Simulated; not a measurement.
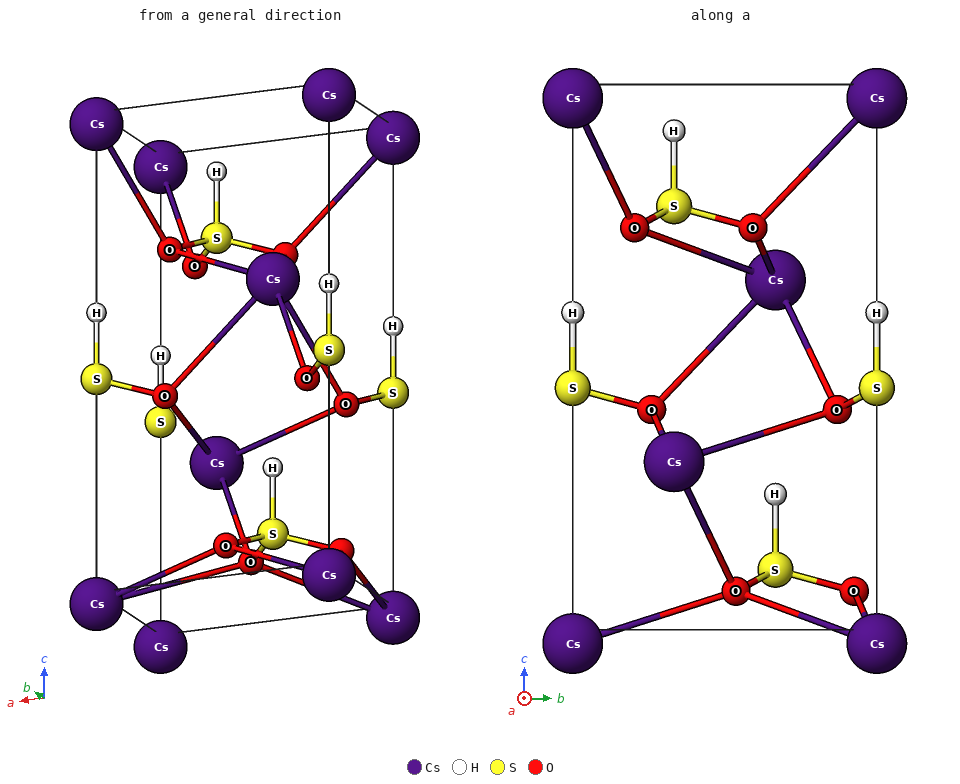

View from a general direction and along the a axis, drawn as a ball-and-stick model. The lines enclose the conventional unit cell; boundary atoms appear with their images.

Lattice parameters: a = 6.347 Å, b = 6.347 Å, c = 9.856 Å, α = 90.00°, β = 90.00°, γ = 120.00°.

Treated as bonds: Cs–O up to 4.03 Å, H–S up to 1.66 Å, O–S up to 1.98 Å (cut-off distances).

Work out the formula from the picture.

CsHSO3. The cell holds 3 Cs, 3 H, 3 S, 9 O, counting shared atoms by their share.

What lattice type does the structure have?

Rhombohedral (trigonal R) lattice; the crystal system is trigonal.

State the space group and its number.

R3m (No. 160), with Cs on 3a, H on 3a, S on 3a and O on 9b.

Its origin is a structure listed in the Materials Project. The geometry was optimised with DFT PBE, scalar-relativistic, plane waves, PAW.

Time and hardware: the PBE cell relaxation behind this (6 atoms in its input) took 17 s of wall time on 2 threads of AMD EPYC (Zen 3), with a peak memory of 0.43 GiB. The host was shared with other jobs. The program was a development build.
